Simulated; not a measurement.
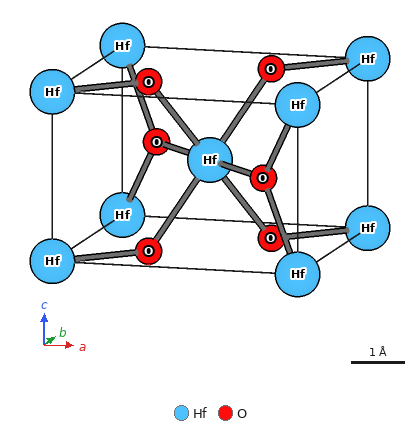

*The starting structure (ball-and-stick view of the cell of the calculation, seen slightly off an axis).*

**HfO2: geometry relaxation**

System: HfO2 (6 atoms in the cell).
Method: DFT PBE, scalar-relativistic, plane waves, PAW, no spin polarisation.

The structure derives from a Materials Project entry. It belongs to a series of runs on one base structure; here: strain along c alone, the other axes held, atoms relaxed: +2.0 %.

### The input
```yaml
crystal:
  lattice:
    - [4.8803694249, 0.0, 0.0]
    - [0.0, 4.8803694249, 0.0]
    - [0.0, 0.0, 3.3024349405]
  atoms:
    - { symbol: Hf, position: [0.0, 0.0, 0.0] }
    - { symbol: Hf, position: [0.5, 0.5, 0.5] }
    - { symbol: O, position: [0.1948153568, 0.8051846432, 0.5] }
    - { symbol: O, position: [0.3051846432, 0.3051846432, 0.0] }
    - { symbol: O, position: [0.6948153568, 0.6948153568, 0.0] }
    - { symbol: O, position: [0.8051846432, 0.1948153568, 0.5] }
basis:
  ecutwfc: 420
kpoints:
  mp_grid: { grid: [6, 6, 8] }
hamiltonian:
  xc: pbe
scf:
  occupations: { method: gaussian, width: 0.02 }
output:
  forces: true
  stress: true
  eigenvalues: true
  write_density: true
  write_potential: true
  elf: true
  volumetric_format: npy
relax:
  adjacent_minimum: "off"
  f_tol: 0.008
  max_steps: 40
```

Launch command:
```bash
dft run input.yaml --threads 1 --pin off --max-ram 2560MiB --backend cpu --events-out ev --progress --plain --runs-dir out
```

### What the program printed
```
Warning: output.stress: scf.convergence.dr2_threshold = 6.4e-8 eV (the default of a walk held to its f_tol) is looser than the 6e-10 eV advised for a printed stress (1e-10 eV for each atom of the cell: 6). What an SCF threshold leaves in a stress goes as its square root, and in the free energy as the threshold itself, and one threshold admits the most on a small cell: of the crystals measured, under no hybrid functional and no lock of the moments, on runs that ended without the residual-converged pass, on stresses that held no estimate of that error, the worst erred by over 100 MPa in a component at 1e-7 eV an atom and by under 5 at 1e-10. Every solve of this run answers to scf.convergence.dr2_threshold, and the tensor of one is reported: a single SCF on the reported geometry and on this run's grids (its basis.xc_grid and basis.ecutrho_ratio typed), with scf.convergence.dr2_threshold at 6e-10 eV or tighter, prints it and tightens no other solve. Else set scf.convergence.dr2_threshold to 6e-10 eV or tighter. The threshold is an SCF's pass mark: one that does not reach it within its budget of iterations ends unconverged, or closes short of it on a stop that the run arms, and scf.convergence.dr2_threshold's page says what that costs each kind of run
Engine: dft, x86_64-unknown-linux-gnu
Pseudopotentials: kind: paw
Pseudopotential: Hf, paw, valence charge 26, recommended cutoff 420 eV (normal), Hf.paw
Pseudopotential: O, paw, valence charge 6, recommended cutoff 420 eV (normal), O.paw
Functional definition: PBE
  parameter kappa = 0.804
  parameter beta = 0.06672455060314922
  exchange = pbe_x(kappa = kappa, mu = beta*pi^2/3)
  correlation = pbe_c(beta = beta)
Crystal: 6 atoms, lattice volume = 78.657 Å³
Basis set: ecut = 420 eV, 1519 PW (Γ), exchange–correlation on 72×72×48 points (8 copies of the dense FFT grid, shifted against one another)
Bands: 46, of which v1, the nominal top of the filled ones, is band 38 counted from 1 (37 counted from 0)
Symmetry: 16 space group operations
Space group: P42/mnm (ITA 136), of the structure as read, at distance tolerance 4.3e-5 Å
k-points: 50 of 288
Non-local potential: Hf, projectors of the file, l = 0: 3, l = 1: 2, l = 2: 2, l = 3: 3
Non-local potential: O, projectors of the file, l = 0: 2, l = 1: 2, l = 2: 1
PAW form: soft (Blöchl's): semilocal exchange-correlation on the pseudo side does not see the compensation charge
PAW one-centre angular grid: Hf, 590 points (default); XC on 64 Gauss nodes
PAW one-centre angular grid: O, 110 points (default); XC on 64 Gauss nodes
Initial density: superposition of atomic densities (neutral atoms: chi_scale 0, normalization atom), corrected by the library's trained network
Initial wavefunctions: pseudopotential atomic-orbital guess
Functional: x = pbe(κ = 0.804, μ = 0.2195149727645171), c = pbe(β = 0.06672455060314922)
SCF iter   1: F=—  HF=-33723.162149 eV  |F-HF|=—  |Δ(HF+E_count)|=         —  Δρ=3.16e-3  dr2=6.82e-3  ethr=1.77e-3  ⟨swp⟩=5.7  Hψ=7357  notcnv=0
preconditioner: auto → Resta (q_TF=auto, 2.713 Å⁻¹)  ε∞=5.0  [insulator: Δε(μ)=3.865 eV  Ē_g=17.757 eV  σ=0.020 eV  W_gap=1.00  n_scr=30 (ndim 8)  ℏωp=35.5 eV  f_vac=0.094  D(μ)=0.00/eV (n_scr^D=0)  ε∞_Penn≈5.0]
SCF iter   2: F=—  HF=-33723.162288 eV  |F-HF|=—  |Δ(HF+E_count)|=   1.40e-4  Δρ=1.56e-3  dr2=1.32e-3  ethr=8.98e-6  ⟨swp⟩=2.0  Hψ=4508  notcnv=0  defer=89
SCF iter   3: F=—  HF=-33723.162348 eV  |F-HF|=—  |Δ(HF+E_count)|=   6.01e-5  Δρ=7.27e-4  dr2=4.09e-4  ethr=1.74e-6  ⟨swp⟩=2.0  Hψ=2696  notcnv=0  defer=89
SCF iter   4: F=—  HF=-33723.162443 eV  |F-HF|=—  |Δ(HF+E_count)|=   9.48e-5  Δρ=1.58e-4  dr2=1.58e-5  ethr=5.38e-7  ⟨swp⟩=2.0  Hψ=4014  notcnv=0  defer=89
SCF iter   5: F=—  HF=-33723.162438 eV  |F-HF|=—  |Δ(HF+E_count)|=   5.39e-6  Δρ=8.60e-5  dr2=3.86e-6  ethr=2.07e-8  ⟨swp⟩=2.0  Hψ=3890  notcnv=0  defer=89
SCF iter   6: F=-33723.162440 eV  HF=-33723.162440 eV  |F-HF|=3.87e-7  |Δ(HF+E_count)|=   2.06e-6  Δρ=2.73e-5  dr2=5.03e-7  ethr=2.11e-9  ⟨swp⟩=13.3  Hψ=20747  notcnv=0
SCF 1 converged in 6 iterations: F = -33723.162440 eV  dr2 = 5.03e-7
  greatest PAW one-centre occupation: 0.999 electrons in one spin orbital (limit 2), on the Hf atom at site 0 (counted from 0), in its partial waves of l = 0
relax step   1: F+E_penalty+E_count = -33723.16244031 eV  Δ(F+E_penalty+E_count) = +0.000e0 eV  max|allowed force component| = 1.013e-1 eV/Å  Δτ_max = 0.0000 Å  (6 SCF iters, dr2 threshold 1.60e-6 eV, accepted)
Initial density: handed on by an earlier stage of this run
Initial wavefunctions: those handed on with the density
iter 1 solved again at ethr=3.49e-7 eV; its pass at ethr=3.10e-3 eV (dr2=2.65e-4 eV) is discarded
SCF iter   1: F=—  HF=-33723.164591 eV  |F-HF|=—  |Δ(HF+E_count)|=         —  Δρ=6.14e-4  dr2=2.65e-4  ethr=3.49e-7  ⟨swp⟩=2.0  Hψ=6239  notcnv=0  defer=89
preconditioner: auto → Resta (q_TF=auto, 2.713 Å⁻¹)  ε∞=5.0  [insulator: Δε(μ)=3.863 eV  Ē_g=17.758 eV  σ=0.020 eV  W_gap=1.00  n_scr=30 (ndim 8)  ℏωp=35.5 eV  f_vac=0.099  D(μ)=0.00/eV (n_scr^D=0)  ε∞_Penn≈5.0]
SCF iter   2: F=—  HF=-33723.164436 eV  |F-HF|=—  |Δ(HF+E_count)|=   1.55e-4  Δρ=3.62e-4  dr2=9.96e-5  ethr=3.49e-7  ⟨swp⟩=1.0  Hψ=2211  notcnv=0  defer=89
SCF iter   3: F=—  HF=-33723.164413 eV  |F-HF|=—  |Δ(HF+E_count)|=   2.26e-5  Δρ=1.17e-4  dr2=8.63e-6  ethr=1.31e-7  ⟨swp⟩=2.3  Hψ=3727  notcnv=0  defer=89
SCF iter   4: F=-33723.164411 eV  HF=-33723.164411 eV  |F-HF|=1.98e-7  |Δ(HF+E_count)|=   1.86e-6  Δρ=2.91e-5  dr2=4.55e-7  ethr=8.44e-10  ⟨swp⟩=11.7  Hψ=18050  notcnv=0
SCF 2 converged in 4 iterations: F = -33723.164411 eV  dr2 = 4.55e-7
  greatest PAW one-centre occupation: 0.999 electrons in one spin orbital (limit 2), on the Hf atom at site 1 (counted from 0), in its partial waves of l = 0
relax step   2: F+E_penalty+E_count = -33723.16441125 eV  Δ(F+E_penalty+E_count) = -1.971e-3 eV  max|allowed force component| = 2.066e-2 eV/Å  Δτ_max = 0.0057 Å  (4 SCF iters, dr2 threshold 6.41e-7 eV, accepted)
SCF iter   1: F=—  HF=-33723.164614 eV  |F-HF|=—  |Δ(HF+E_count)|=         —  Δρ=1.51e-4  dr2=1.83e-5  ethr=2.30e-7  ⟨swp⟩=2.0  Hψ=4819  notcnv=0  defer=76
preconditioner: auto → Resta (q_TF=auto, 2.713 Å⁻¹)  ε∞=5.0  [insulator: Δε(μ)=3.874 eV  Ē_g=17.757 eV  σ=0.020 eV  W_gap=1.00  n_scr=30 (ndim 8)  ℏωp=35.5 eV  f_vac=0.099  D(μ)=0.00/eV (n_scr^D=0)  ε∞_Penn≈5.0]
SCF iter   2: F=—  HF=-33723.164498 eV  |F-HF|=—  |Δ(HF+E_count)|=   1.16e-4  Δρ=9.17e-5  dr2=7.25e-6  ethr=2.41e-8  ⟨swp⟩=1.0  Hψ=2700  notcnv=0  defer=76
SCF iter   3: F=—  HF=-33723.164497 eV  |F-HF|=—  |Δ(HF+E_count)|=   1.41e-6  Δρ=2.57e-5  dr2=4.19e-7  ethr=9.55e-9  ⟨swp⟩=2.0  Hψ=3692  notcnv=0  defer=76
SCF iter   4: F=-33723.164497 eV  HF=-33723.164497 eV  |F-HF|=2.25e-8  |Δ(HF+E_count)|=   1.06e-7  Δρ=8.07e-6  dr2=4.65e-8  ethr=8.42e-11  ⟨swp⟩=11.8  Hψ=16136  notcnv=0
SCF 3 converged in 4 iterations: F = -33723.164497 eV  dr2 = 4.65e-8
relax step   3: F+E_penalty+E_count = -33723.16449668 eV  Δ(F+E_penalty+E_count) = -8.542e-5 eV  max|allowed force component| = 9.975e-5 eV/Å  Δτ_max = 0.0015 Å  (4 SCF iters, accepted)
```

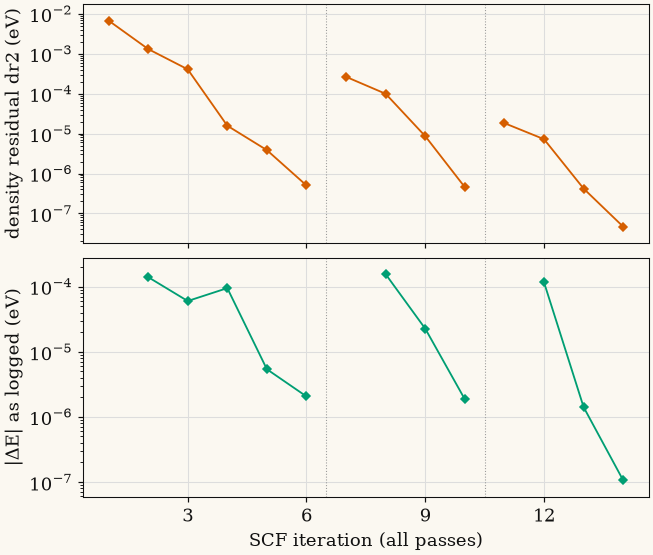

*Convergence of the self-consistent field: density residual dr2 and size of the energy change against the SCF iteration. The dotted lines part the SCF passes of the relaxation: geometry steps, rejected trials and re-solves on a re-selected basis.*

The passes take 6, 4 and 4 iterations.

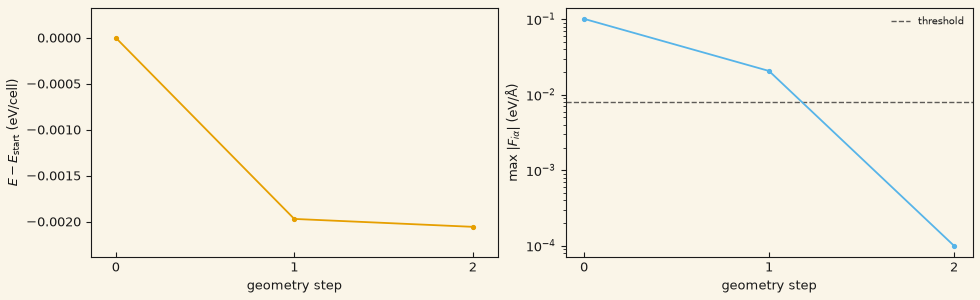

*Progress of the relaxation, step by step (the first geometry is step 0 here and step 1 in the log).*

After 2 geometry steps the energy has fallen by 2.1 meV per cell of the calculation. Largest force component: 0.1 eV/Å at the start, under 0.0001 eV/Å at the end. The largest moves, 0.007 Å, are those of O3, O4, O5 and O6. Hf stays in place. The lattice vectors keep their values. Distances before and after: Hf1–O4 2.106 → 2.114 Å, Hf1–O3 2.129 → 2.125 Å. The space group stays P4_2/mnm (No. 136). (Atoms are counted from 1 in the order of the input.)

```
SCF converged after 4 iterations
Free energy (F): -33723.164497 eV
Harris-Foulkes:  -33723.164497 eV  (|F-HF|=2.25e-8)
Internal energy: -33723.164497 eV  (E = F + TS)
E sigma→0 (E₀):  -33723.164497 eV
Fermi energy:    13.682630 eV
--- Per-component energies (eV) ---
  E_band       = -185.243465
  E_kinetic    = 1535.207799
  E_local      = -13219.198297  (includes V_loc(G=0)·N_el)
  E_nonlocal   = -2294.564733
  E_hartree    = 5995.043650
  E_xc         = -892.751125
  E_vxc        = -905.609980  (∫ρ·V_xc dr)
  E_paw        = -14485.753020  (= ΣΔE_a)
  E_vpaw       = 2708.831389  (= ΣTr[D̂ρ^β])
  E_aug_tail   = 0.009898  (compensation charges beyond the density's cutoff)
  E_ewald      = -10361.158669
  E_smearing   = -0.000000  (= −TS)
  E_closure    = -0.000000  (closes the sum)
  Σ components = -33723.164497   (vs F -33723.164497, Δ=0.00e0)
--- Forces (eV/Å), atoms counted from 1 ---
  atom   1  Hf    -0.00000000    -0.00000000    -0.00000000
  atom   2  Hf    -0.00000000    -0.00000000    -0.00000000
  atom   3  O      0.00009975    -0.00009975     0.00000000
  atom   4  O     -0.00009975    -0.00009975    -0.00000000
  atom   5  O      0.00009975     0.00009975     0.00000000
  atom   6  O     -0.00009975     0.00009975    -0.00000000
  max |Σ_I F_I| component: 1.73e-18 eV/Å
--- Stress (GPa, compression-positive) ---
       -2.641049       0.000000       0.000000
        0.000000      -2.641049       0.000000
        0.000000       0.000000      -8.521394
  P = ⅓ Tr σ = -4.6012 GPa (-46.012 kbar)
--- Band table (eV; the first three rows and the last of 50) ---
  k-point 0: bands = ["-48.9090", "-48.9015", "-17.7910", "-17.7910", "-17.5504", "-17.5504", "-17.4488", "-17.3980", "-5.7140", "-4.9748", "-4.0348", "-4.0348", "1.1970", "1.1970", "1.2037", "1.2275", "1.2275", "1.2294", "1.2305", "1.2305", "1.2526", "1.2585", "1.2809", "1.2813", "1.3604", "1.3604", "6.4473", "6.9775", "7.7189", "8.3263", "8.3263", "10.0110", "10.0110", "10.1023", "11.0435", "11.3621", "11.3621", "11.7452", "15.6201", "15.7008", "16.7631", "17.0528", "17.0528", "17.7730", "19.1672", "19.6225"]
  k-point 1: bands = ["-48.9067", "-48.8997", "-17.7709", "-17.7709", "-17.5499", "-17.5499", "-17.5187", "-17.4732", "-5.5581", "-4.8674", "-4.1190", "-4.1190", "1.1999", "1.1999", "1.2085", "1.2277", "1.2277", "1.2302", "1.2326", "1.2326", "1.2507", "1.2557", "1.2742", "1.2795", "1.3478", "1.3478", "6.6746", "7.1452", "7.8688", "8.3302", "8.3302", "9.7000", "10.1733", "10.1733", "10.5285", "11.1744", "11.1744", "11.6445", "15.9011", "16.1562", "16.6644", "17.0393", "17.0393", "18.1127", "18.9721", "19.8792"]
  k-point 2: bands = ["-48.9009", "-48.8956", "-17.7189", "-17.7189", "-17.6820", "-17.6497", "-17.5521", "-17.5521", "-5.1694", "-4.6254", "-4.3191", "-4.3191", "1.2080", "1.2080", "1.2236", "1.2279", "1.2279", "1.2292", "1.2379", "1.2379", "1.2459", "1.2490", "1.2590", "1.2820", "1.3193", "1.3193", "7.2725", "7.5489", "8.3040", "8.4151", "8.4151", "8.8799", "9.5561", "10.4708", "10.4708", "10.7111", "10.7111", "11.2910", "16.4348", "16.5380", "16.9338", "17.1636", "17.1636", "18.4527", "19.0629", "20.5003"]
  k-point 49: bands = ["-48.8912", "-48.8912", "-17.8935", "-17.8935", "-17.6082", "-17.6082", "-17.5970", "-17.5970", "-4.6488", "-4.6488", "-4.3826", "-4.3826", "1.2259", "1.2259", "1.2279", "1.2279", "1.2286", "1.2286", "1.2393", "1.2393", "1.2412", "1.2412", "1.2816", "1.2816", "1.2846", "1.2846", "7.7516", "7.7516", "7.9452", "7.9452", "8.7522", "8.7522", "9.8724", "9.8724", "10.7643", "10.7643", "11.2591", "11.2591", "16.6859", "16.6859", "17.4292", "17.4292", "17.6781", "17.6781", "20.4856", "20.4856"]
--- Relaxed structure (3 steps of the walk, 3 accepted, 0 SCFs on fresh bases) ---
  F+E_penalty+E_count = -33723.16449668 eV   max|allowed force component| = 9.975e-5 eV/Å
  atoms:
    - { symbol: Hf, position: [-1.481038391552671e-20, -7.405191957763314e-20, -1.9971042851233368e-35] }
    - { symbol: Hf, position: [0.5, 0.5, 0.5000000000000001] }
    - { symbol: O, position: [0.1937750719370804, 0.8062249280629197, 0.5000000000000001] }
    - { symbol: O, position: [0.3062249280629196, 0.3062249280629196, 1.465555616079103e-35] }
    - { symbol: O, position: [0.6937750719370804, 0.6937750719370804, 3.7436213405543917e-35] }
    - { symbol: O, position: [0.8062249280629197, 0.1937750719370804, 0.5000000000000001] }
```

### Trajectory as extended XYZ (Å, eV, eV/Å), 3 frames, from step=1 to step=3
```
6
Lattice="4.8804 0.0000 0.0000 0.0000 4.8804 0.0000 0.0000 0.0000 3.3024" Properties=species:S:1:pos:R:3:forces:R:3 step=1 energy=-33723.16244
Hf    0.0000    0.0000    0.0000    0.0000   0.0000   0.0000
Hf    2.4402    2.4402    1.6512    0.0000   0.0000   0.0000
O     0.9508    3.9296    1.6512   -0.1013   0.1013   0.0000
O     1.4894    1.4894    0.0000    0.1013   0.1013   0.0000
O     3.3910    3.3910    0.0000   -0.1013  -0.1013   0.0000
O     3.9296    0.9508    1.6512    0.1013  -0.1013   0.0000
6
Lattice="4.8804 0.0000 0.0000 0.0000 4.8804 0.0000 0.0000 0.0000 3.3024" Properties=species:S:1:pos:R:3:forces:R:3 step=2 energy=-33723.16441
Hf    0.0000    0.0000    0.0000    0.0000   0.0000   0.0000
Hf    2.4402    2.4402    1.6512    0.0000   0.0000   0.0000
O     0.9467    3.9336    1.6512   -0.0207   0.0207   0.0000
O     1.4935    1.4935    0.0000    0.0207   0.0207   0.0000
O     3.3869    3.3869    0.0000   -0.0207  -0.0207   0.0000
O     3.9336    0.9467    1.6512    0.0207  -0.0207   0.0000
6
Lattice="4.8804 0.0000 0.0000 0.0000 4.8804 0.0000 0.0000 0.0000 3.3024" Properties=species:S:1:pos:R:3:forces:R:3 step=3 energy=-33723.16450
Hf    0.0000    0.0000    0.0000    0.0000   0.0000   0.0000
Hf    2.4402    2.4402    1.6512    0.0000   0.0000   0.0000
O     0.9457    3.9347    1.6512    0.0001  -0.0001   0.0000
O     1.4945    1.4945    0.0000   -0.0001  -0.0001   0.0000
O     3.3859    3.3859    0.0000    0.0001   0.0001   0.0000
O     3.9347    0.9457    1.6512   -0.0001   0.0001   0.0000
```

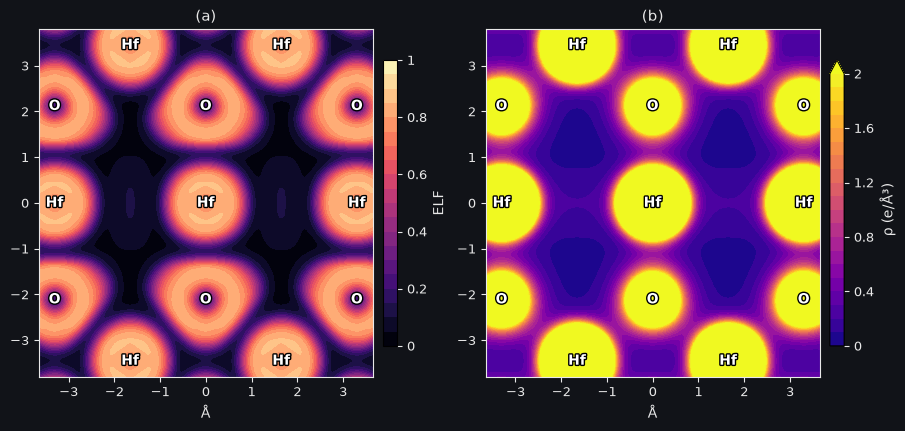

*(a) ELF; (b) valence charge density (pseudo) on the (11̄0) plane of the conventional cell.*

Atoms in the plane: Hf and O. Hf–O (2.11 Å): the density is about 0.71 e/Å³ at the midpoint; the ELF peaks at about 0.85 in the valence shell of O, 0.6 Å from its nucleus, and drops to about 0.20 between the two atoms. Away from the nuclei the density in this plane falls to 0.05 e/Å³ at its lowest. The strong features right at Hf lie inside the PAW spheres (semicore, d or f shells) and say nothing about bonding. The plotted fields are those of the smooth pseudo-waves, so they aren't physical inside the PAW spheres.

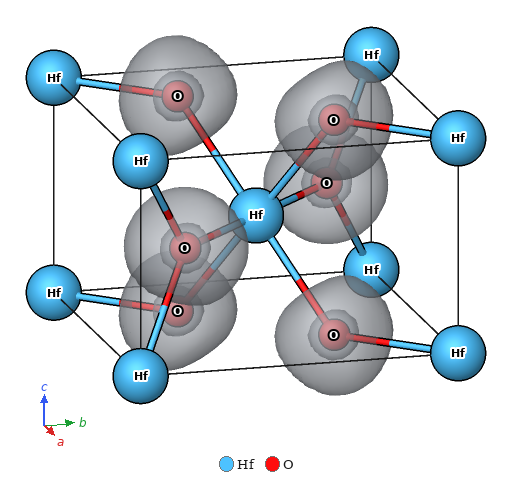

*Isosurface of the electron localisation function at 0.7 (grey), seen slightly off an axis. Core shells and regions of very low density are left out. Sticks mark near contacts. The outline is the cell set on symmetry axes.*

Along the contacts the grid gives the following. Hf–O (2.11 Å): the ELF peaks at about 0.85 in the valence shell of O, 0.6 Å from its nucleus, and drops to about 0.20 between the two atoms.

### Summary

- outcome: converged
- space group (tolerance 0.01 Å): P4₂/mnm (136)
- electrons treated: 76
- free energy: −33723.1645 eV
- Fermi energy: 13.683 eV
- gap on the k-point mesh: 3.87 eV
- pressure: −4.60 GPa
- final volume: 78.66 Å³
- largest force (length of the vector) at the end: under 0.001 eV/Å
- final cell: a = 4.880 Å, b = 4.880 Å, c = 3.302 Å, α = 90.00°, β = 90.00°, γ = 90.00°
- hardware: 1 thread of AMD EPYC (Zen 3), 32 GiB of memory available, shared host
- wall time: 30 s
- peak memory: 0.49 GiB

The program warns: the SCF threshold is looser than advised for the printed stress. Spin–orbit coupling is left out, which matters for Hf.
